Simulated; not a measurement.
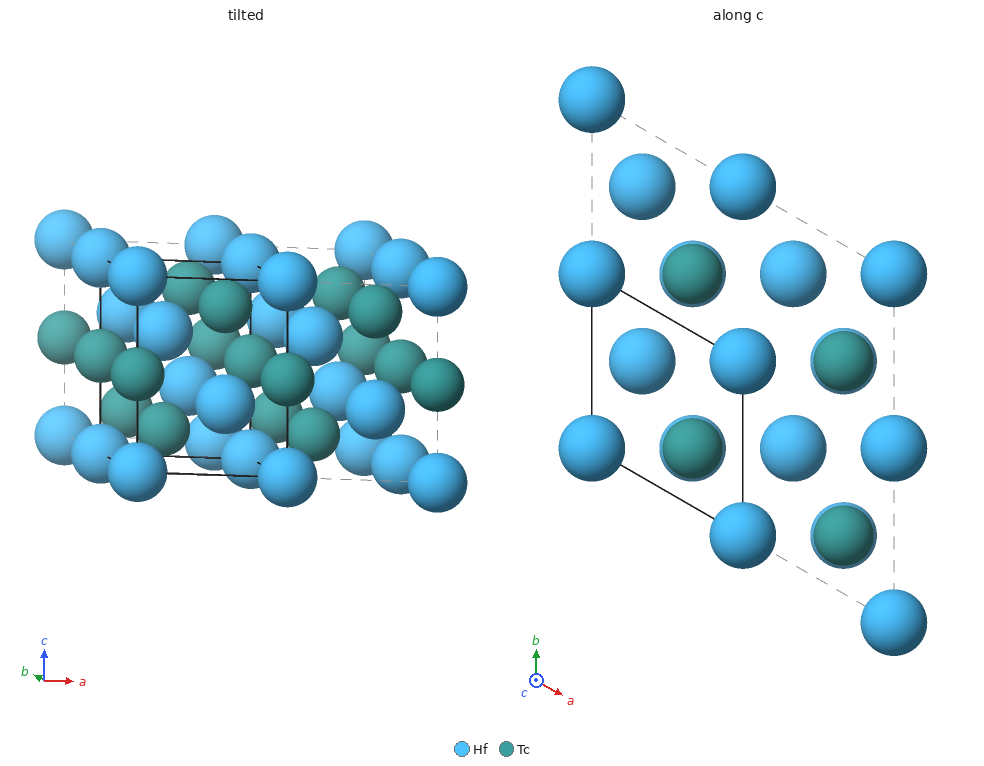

We look at a spheres-only model of the crystal slightly off an axis and along the c axis. The conventional unit cell (solid box) is repeated to 2×2×1 cells. Cell: a = 4.578 Å, b = 4.578 Å, c = 5.777 Å, α = 90.00°, β = 90.00°, γ = 120.00°.

Describe the arrangement of the atoms.

- Its composition is HfTc.
- The atoms follow space group R-3m (No. 166); the Bravais lattice is rhombohedral (trigonal R).
- Content of the cell: 3 Hf, 3 Tc (Z = 3).
- The neighbours of Hf are eight Tc in a cubic arrangement at about 2.8 to 2.9 Å. Tc sits among eight Hf in a cubic arrangement at about 2.8 to 2.9 Å. Some metal-metal contacts may not be counted.

Its origin is a structure as deposited in the Crystallography Open Database. The cell was then strained or its atoms displaced on purpose. It went into a calculation with the program.

At this level of theory the cell isn't at rest (stretched, at -7 GPa), so its distances can differ from those at equilibrium, the more so the softer the solid.

Timing: the run behind this (2 atoms in its input) needed 13 s on one thread of Intel Xeon Platinum 8488C (Sapphire Rapids), with a peak memory of 0.55 GiB. The host was shared, and the program was a development build.
